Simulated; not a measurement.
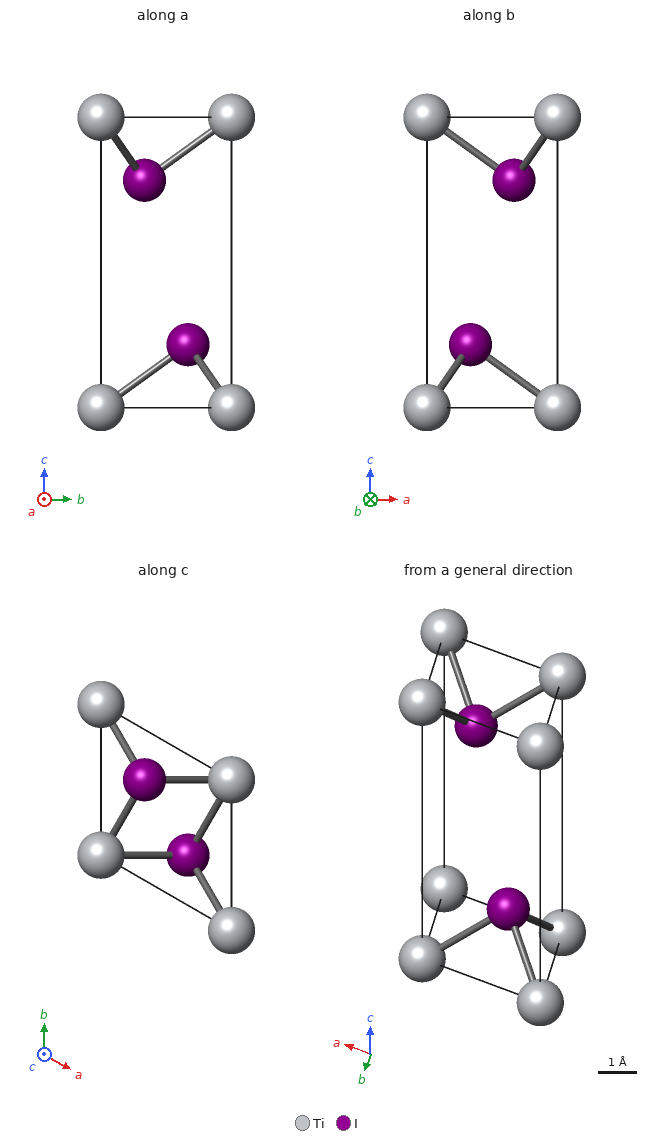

Shown here is a ball-and-stick view of the crystal, taken along the a axis, along the b axis, along the c axis and from a general direction. The edges of the conventional unit cell are marked.

The lattice constants are a = 4.06 Å, b = 4.06 Å, c = 7.82 Å, α = 90.00°, β = 90.00°, γ = 120.00°.

**What is the chemical formula?**

TiI$_{2}$. The cell holds 1 Ti, 2 I, counting shared atoms by their share.

**Space group?**

P-3m1 (No. 164), with Ti on 1a and I on 2d.

**What kind of network do the bonds form?**

The contacts within bonding distance build TiI2 layers parallel to (001).

The initial geometry was a structure listed in the Materials Project. The structure drawn was relaxed with DFT PBE, scalar-relativistic, plane waves, PAW.

Cost: the PBE cell relaxation behind this (3 atoms in its input) took 1.7 min (wall time) on one thread of Arm Neoverse V1, with a peak memory of 0.73 GiB. The host was shared, and the program was a development build.
